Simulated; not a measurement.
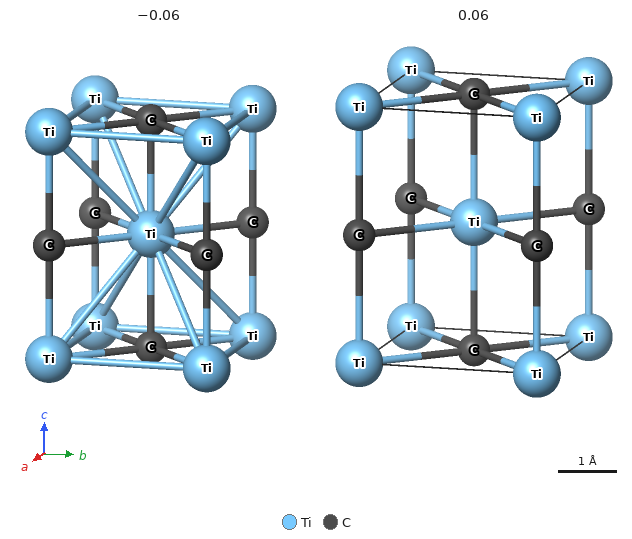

Crystalline TiC (set up in Fm-3m), under equal strain along all axes (cell held, atoms fixed by symmetry), with energies (extrapolated to zero smearing) counted from the relaxed crystal, which is the row at zero; the cubic crystal is set up in a tetragonal cell with a = a(cubic)/√2 and c = a(cubic). The picture shows the first and the last member. Style: ball-and-stick. Shown: the cell of the calculation, slightly off an axis.

Computed with an electronic-structure code: DFT PBEsol, scalar-relativistic, plane waves, PAW. Settings: plane-wave cutoff 420 eV; k-point mesh 18 × 18 × 12; occupations gaussian; smearing width 0.1 eV; no spin polarisation.

```json
{"strain": "−0.06", "energy (meV/atom)": "320.97", "a (Å)": "2.854", "c (Å)": "4.036"}
{"strain": "−0.04", "energy (meV/atom)": "?", "a (Å)": "?", "c (Å)": "?"}
{"strain": "−0.02", "energy (meV/atom)": "31.46", "a (Å)": "2.975", "c (Å)": "4.208"}
{"strain": "0.0", "energy (meV/atom)": "0.00", "a (Å)": "3.036", "c (Å)": "4.293"}
{"strain": "0.02", "energy (meV/atom)": "28.09", "a (Å)": "3.097", "c (Å)": "4.379"}
{"strain": "0.04", "energy (meV/atom)": "105.77", "a (Å)": "3.157", "c (Å)": "4.465"}
{"strain": "0.06", "energy (meV/atom)": "224.48", "a (Å)": "3.218", "c (Å)": "4.551"}
```

> Estimate the missing row from the others, and compare with the calculation.

A parabola through three neighbouring rows (−0.06, −0.02, 0.0) gives, with Lagrange weights, (0.3333)(320.97) + (1.0000)(31.46) + (−0.3333)(0.00) = 138.44 meV/atom. The calculation gives 133.99 meV/atom (a = 2.914 Å, c = 4.122 Å). The estimate is 4.45 meV/atom too high. From the first member to the last: Ti–Ti 2.854 → 3.218 Å, C–Ti 2.018 → 2.275 Å.

The whole series:

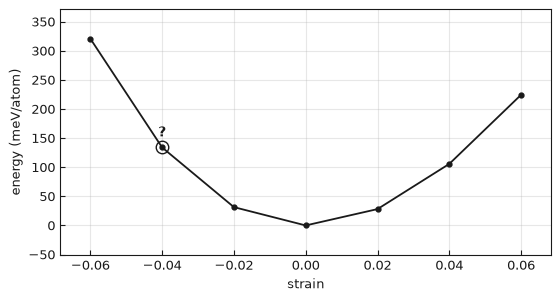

Run times: 7 of the runs behind this (PBEsol single point; inputs of 4 atoms) took 13 to 22 s of wall time each (median 16 s), on one thread of AMD EPYC 7R43 (Zen 3) or Intel Xeon Platinum 8259CL (Skylake/Cascade Lake). Launch command: `dft run input.yaml --threads 1 --pin off --max-ram 2560MiB --backend cpu --events-out ev --progress --plain --runs-dir out`. The hosts were shared with other jobs. The program was a development build.
